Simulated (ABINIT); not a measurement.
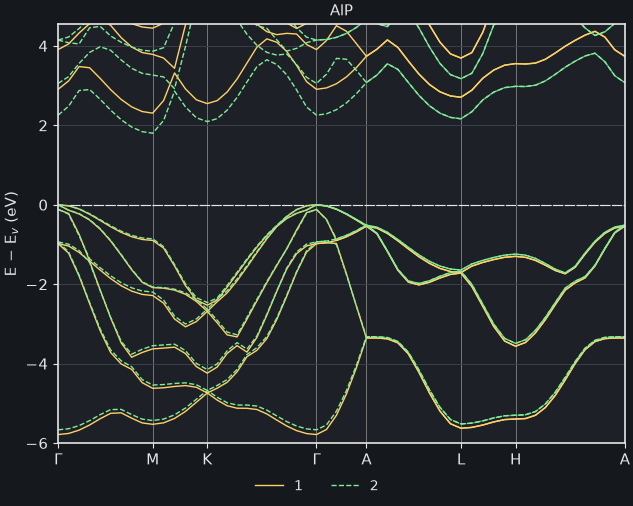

Band structures of wurtzite AlP, space group P6_3mc, 4 atoms in the cell (a = 3.863 Å, c = 6.341 Å (hexagonal axes)), by two methods on the same cell. Each is counted from its own valence-band top.

Which curve is which? The methods: LDA, r2SCAN.

1 is r2SCAN; 2 is LDA. r2SCAN gives a gap of 2.31 eV along the path and LDA gives a gap of 1.80 eV along the path.

Settings. r2SCAN: JTH PAW PBE v2.0, no spin polarisation, no spin-orbit coupling, 8×8×4 k mesh, 653 eV cutoff, Fermi-Dirac smearing of 0.05 eV (ABINIT 10.8.3 (patched build)). LDA: JTH PAW LDA v2.0, no spin polarisation, no spin-orbit coupling, 8×8×4 k mesh, 544 eV cutoff, Fermi-Dirac smearing of 0.05 eV (ABINIT 10.8.3 (patched build)).

Bands are joined in order of energy. LDA, GGA and most meta-GGA functionals understate gaps. The usual form of AlP is zincblende. r2SCAN: the PAW data sets were made with another functional.

Wall times with 4 atoms in the input: LDA band structure, 62 s; r2SCAN band structure, 5.2 min. They ran on one thread of Intel Xeon Platinum 8259CL (Skylake/Cascade Lake). Launch command: `abinit run.abi > log 2>&1`. Each time covers all that its run computed. The hosts were shared with other jobs.
